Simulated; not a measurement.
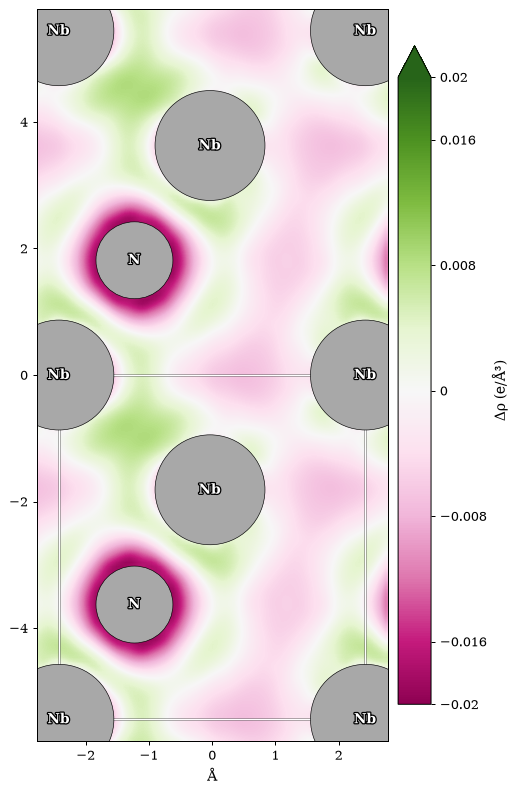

Nb₂N. Difference of the valence pseudo-densities of two functionals at the same geometry, on the (110) plane of the calculation cell: one of PBE and r2SCAN less the other.

Both computed with an electronic-structure code (plane waves, PAW), on the same k-point mesh. Grey discs cover the atomic cores.

**Which was subtracted from which, and what does the map show?**

It is PBE less r2SCAN. Against r2SCAN, PBE gives less density around N (−0.015 e/Å³ on average at 0.8 Å from the nucleus), less density in the space between the atoms (−0.003 e/Å³ on average) and a change of +0.008 e/Å³ at the midpoint of Nb–Nb.

Of two timed runs behind this (inputs of 3 atoms), the shorter took 78 s of wall time and the longer 1.7 min, on one thread of Arm Neoverse V1 or Intel Xeon at 2.7 GHz. The hosts were shared with other jobs. The program was a development build.
